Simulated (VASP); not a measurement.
## Energy of TbCu along an even scaling of the cell

System: TbCu (2 atoms in the cell).
Method: Kohn-Sham DFT of a periodic cell, PBE, VASP PAW PBE potentials, recommended, spin-polarised (VASP 6.6.1).

The 7 runs differ only in the geometry, by an even scaling of the cell at fixed fractional positions. The structure derives from a Materials Project entry.

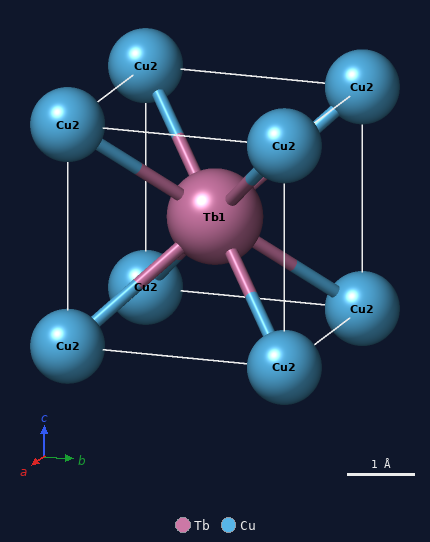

Figure 1. The structure of run 4 (ball-and-stick view of the cell of the calculation, seen slightly off an axis; atoms are numbered from 1 in the order of the input).

**INCAR of run 4**
```
ALGO     = Normal         # electronic algorithm
EDIFF    = 1E-7           # SCF threshold, eV
ENCUT    = 520            # plane-wave cutoff, eV
GGA      = PE             # functional
ISIF     = 2              # what is computed and relaxed
ISMEAR   = -1             # smearing method
ISPIN    = 2              # spin polarisation
LASPH    = True           # aspherical terms in the spheres
LCHARG   = False          # write CHGCAR
LMAXMIX  = 6              # l up to which the mixer works
LORBIT   = 11             # projections on sites
LREAL    = False          # projectors in reciprocal space
LWAVE    = False          # write WAVECAR
MAGMOM   = 6 0.6          # initial moments
NBANDS   = 26             # bands
NELM     = 120            # most SCF steps
PREC     = Accurate       # precision mode
SIGMA    = 0.05           # smearing width, eV
```

**KPOINTS of run 4**
```
k-points
0
Gamma
  8 8 8
```

**POSCAR of run 4**
```
TbCu
1.0
    3.4555064700      0.0000000000      0.0000000000
    0.0000000000      3.4555064700      0.0000000000
    0.0000000000      0.0000000000      3.4555064700
Tb Cu
1 1
Direct
    0.5000000000      0.5000000000      0.5000000000
    0.0000000000      0.0000000000      0.0000000000
```

Command:
```bash
cat potpaw_PBE.64/Tb/POTCAR potpaw_PBE.64/Cu/POTCAR > POTCAR
mpirun -np 1 vasp_std > vasp.out
```

Lattice vectors (Å) and fractional positions of run 4:
```
   3.455506    0.000000    0.000000
   0.000000    3.455506    0.000000
   0.000000    0.000000    3.455506
Tb  0.500000  0.500000  0.500000
Cu  0.000000  0.000000  0.000000
```

Run 2 has the same physical settings and fractional positions; its lattice vectors (Å) are:
```
   3.408805    0.000000    0.000000
   0.000000    3.408805    0.000000
   0.000000    0.000000    3.408805
```

**Results, with one run withheld**

| run | volume per atom (Å³) | free energy per atom, from the lowest run given (meV) | pressure (GPa) |
| --- | --- | --- | --- |
| 1 | 19.392 | 43.15 | 7.21 |
| 2 | 19.805 | ? | ? |
| 3 | 20.218 | 14.33 | 3.85 |
| 4 | 20.630 | 6.10 | 2.38 |
| 5 | 21.043 | 1.42 | 1.09 |
| 6 | 21.455 | 0.00 | −0.09 |
| 7 | 21.868 | 1.48 | −1.16 |

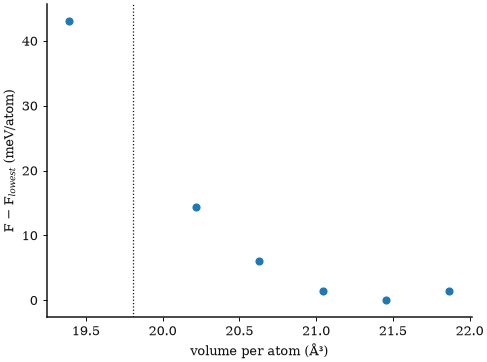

Figure 2. Free energy per atom of the runs given; the dotted line marks run 2.

What should run 2 give?

A cubic polynomial in V^(−2/3) (the Birch–Murnaghan form), fitted to the 6 runs given, misses them by at most 0.01 meV per atom. With x = V^(−2/3) − 0.13247 Å⁻², it reads F = 4.5095 + 3102.6 x + 5.3408e+05 x² + 4.4682e+05 x³ (meV per atom). At run 2 it gives 26.54 meV per atom, and the run itself gives 26.55. The slope of the fit gives a pressure −dF/dV of 5.56 GPa there, and the run prints 5.37 GPa. The two needn't agree exactly: the fit is approximate, and the printed stress carries an error of its own. The fit has its minimum at 21.445 Å³ per atom, where V d²F/dV² gives 59.1 GPa: the bulk modulus at this level, since symmetry fixes the shape and the positions.

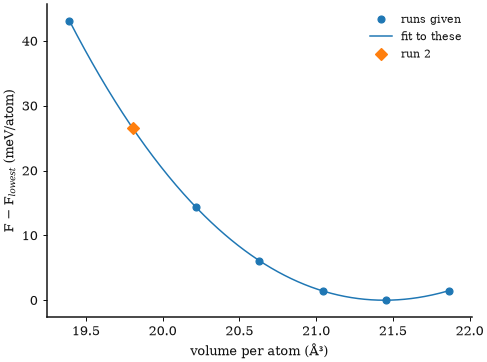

Figure 3. The fit and the withheld run.

**OSZICAR and lines of OUTCAR (run 2)**
```
N       E                     dE             d eps       ncg     rms          rms(c)
DAV:   1     0.180376804507E+03    0.18038E+03   -0.11154E+04  4850   0.552E+03
DAV:   2     0.185099556552E+02   -0.16187E+03   -0.14295E+03  4316   0.421E+02
DAV:   3    -0.999311401845E+01   -0.28503E+02   -0.26277E+02  4928   0.136E+02
DAV:   4    -0.138462388914E+02   -0.38531E+01   -0.38162E+01  6814   0.420E+01
DAV:   5    -0.141514105196E+02   -0.30517E+00   -0.30436E+00  6204   0.120E+01    0.574E+01
DAV:   6    -0.253791850193E+02   -0.11228E+02   -0.65510E+01  4378   0.308E+02    0.268E+02
DAV:   7    -0.180923603879E+02    0.72868E+01   -0.64873E+00  5628   0.479E+01    0.209E+02
[...]
DAV:  35    -0.136563809299E+02    0.33038E-02   -0.36838E-03  6180   0.224E+00    0.184E+00
DAV:  36    -0.136557906892E+02    0.59024E-03   -0.12924E-03  7020   0.988E-01    0.118E+00
DAV:  37    -0.136557556396E+02    0.35050E-04   -0.26870E-04  6576   0.479E-01    0.782E-01
DAV:  38    -0.136557667783E+02   -0.11139E-04   -0.47658E-05  6732   0.114E-01    0.426E-01
DAV:  39    -0.136557014436E+02    0.65335E-04   -0.11129E-04  5880   0.443E-01    0.380E-01
DAV:  40    -0.136557032922E+02   -0.18486E-05   -0.16430E-05  4946   0.296E-02    0.241E-01
DAV:  41    -0.136557028166E+02    0.47556E-06   -0.27212E-06  6238   0.466E-02    0.128E-01
DAV:  42    -0.136557032381E+02   -0.42144E-06   -0.11056E-06  6198   0.339E-02    0.520E-02
DAV:  43    -0.136557032250E+02    0.13107E-07   -0.68041E-07  4952   0.237E-02
   1 F= -.13655703E+02 E0= -.13626009E+02  d E =-.593892E-01  mag=     5.9176
[... from OUTCAR:]
  free energy    TOTEN  =       -13.65570322 eV
  energy without entropy =      -13.59631400  energy(sigma->0) =      -13.62600861
 E-fermi :   4.9112     XC(G=0): -11.3676     alpha+bet :-11.7089
  free  energy   TOTEN  =       -13.6557032250 eV
  energy  without entropy=      -13.5963140029  energy(sigma->0) =      -13.62600861
```

Wall-clock times with 2 atoms in the input: PBE equation of state (6 runs), 1.7 to 3.9 min each; PBE single point, 3.3 min. They ran on one MPI rank of Intel Xeon Platinum 8559C (Emerald Rapids). The times give a sense of scale, and aren't a controlled comparison. The hosts were shared, so the times are rough.
